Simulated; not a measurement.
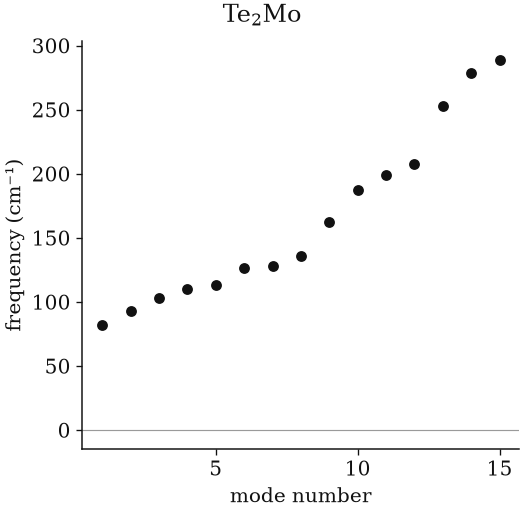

The plot gives the computed zone-centre optical phonon frequencies (the three acoustic modes are left out) for Te₂Mo, space group P2_1/m (No. 11).

The given structure:
```yaml
crystal:
  lattice:
    - [6.27614, 0.00000, 0.00518]
    - [0.00000, 3.35073, 0.00000]
    - [-0.05491, 0.00000, 35.82374]
  atoms:
    - { symbol: Te, position: [0.07656, 0.75000, 0.44290] }
    - { symbol: Te, position: [0.92344, 0.25000, 0.55710] }
    - { symbol: Te, position: [0.56790, 0.25000, 0.45877] }
    - { symbol: Te, position: [0.43210, 0.75000, 0.54123] }
    - { symbol: Mo, position: [0.81758, 0.75000, 0.50235] }
    - { symbol: Mo, position: [0.18242, 0.25000, 0.49765] }
```

Method: harmonic phonon frequencies at the zone centre with atoms at rest in the given cell, without the long-range term of polar modes, the three translations left out, imaginary frequencies are negative; plane waves with PAW datasets, Γ-centred k mesh. Level: LDA, no spin polarisation.

wave cutoff 420 eV; k mesh 6×10×1; occupations Fermi–Dirac; smearing width 0.15 eV; pressure 0 GPa; phonon method linear response.

**Are there unstable modes?**

No frequency is imaginary, so the structure is stable to these displacements (zone-boundary modes weren't tested here).

**Where does the highest mode lie?**

The highest mode lies at 288.9 cm⁻¹.

Limits of the calculation: metal sensitive to the k mesh.

The computed values:

```json
{"frequency (cm⁻¹)": "81.7"}
{"frequency (cm⁻¹)": "92.9"}
{"frequency (cm⁻¹)": "102.9"}
{"frequency (cm⁻¹)": "110.1"}
{"frequency (cm⁻¹)": "113.4"}
{"frequency (cm⁻¹)": "126.4"}
{"frequency (cm⁻¹)": "128.2"}
{"frequency (cm⁻¹)": "136.2"}
{"frequency (cm⁻¹)": "162.1"}
{"frequency (cm⁻¹)": "187.5"}
{"frequency (cm⁻¹)": "199.2"}
{"frequency (cm⁻¹)": "208.0"}
{"frequency (cm⁻¹)": "253.3"}
{"frequency (cm⁻¹)": "278.4"}
{"frequency (cm⁻¹)": "288.9"}
```

Cost: the LDA phonon run behind this took 6.3 min (wall time) on 2 threads of virtual AMD Turin (Zen 5), with a peak memory of 3.8 GiB. The command was `dft run input.yaml --threads 2 --pin off --max-ram 6144MiB --backend cpu --events-out ev --progress --plain --runs-dir out`. The host was shared, and the program was a development build.
